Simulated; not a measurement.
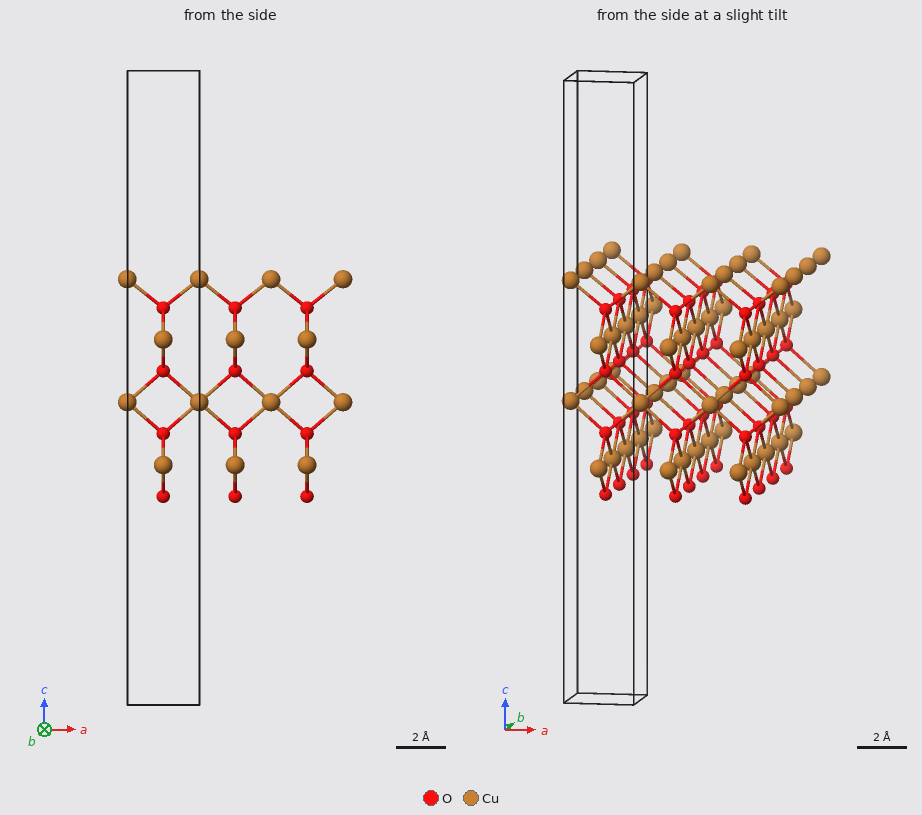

A ball-and-stick picture of a periodic slab, seen from the side and from the side at a slight tilt. The surface normal points up in side views; the box is the simulation cell. 3×4 cells are drawn in the plane, with atoms at the edges repeated.

The cell holds 4 Cu, 4 O. The slab was cut from bulk CuO (Cccm).

Which elements lie outermost on each side?

Answer. The top face ends in Cu, the bottom face in O. The faces differ, so the slab can carry a dipole.

How far does the slab extend along the normal?

Answer. About 9 Å from the lowest to the highest atom, with about 17 Å of vacuum to the next image.

Name the atomic layers in order from the top face down.

Answer. Eight planes: Cu / O / Cu / O / Cu / O / Cu / O.

Which crystal face is exposed?

Answer. (0 0 1).

The numbers come from DFT PBE, scalar-relativistic, plane waves, PAW, using plane-wave cutoff 420 eV, Brillouin-zone sampling on a 10×10×1 mesh, Gaussian smearing of 0.1 eV, no spin polarisation.

Work functions?

Answer. 4.50 eV at the top and 8.48 eV at the bottom.

Provenance: a structure based on an entry of the Materials Project, from which, or from its relaxed cell, a slab was cut. The atoms were relaxed in a fixed cell with the program, DFT PBE, scalar-relativistic, plane waves, PAW, but for four held in place.

Some atoms or directions were held in place while the rest relaxed, and force components of up to 2.2 eV/Å remain.

A run of the PBE relaxation behind this (8 atoms in its input) took 4.2 min (wall time) on 2 threads of Arm Neoverse V1, with a peak memory of 0.79 GiB. Launch command: `dft run input.yaml --threads 2 --pin off --max-ram 5120MiB --backend cpu --events-out ev --progress --plain --runs-dir out`. The host was shared with other jobs. The program was a development build.
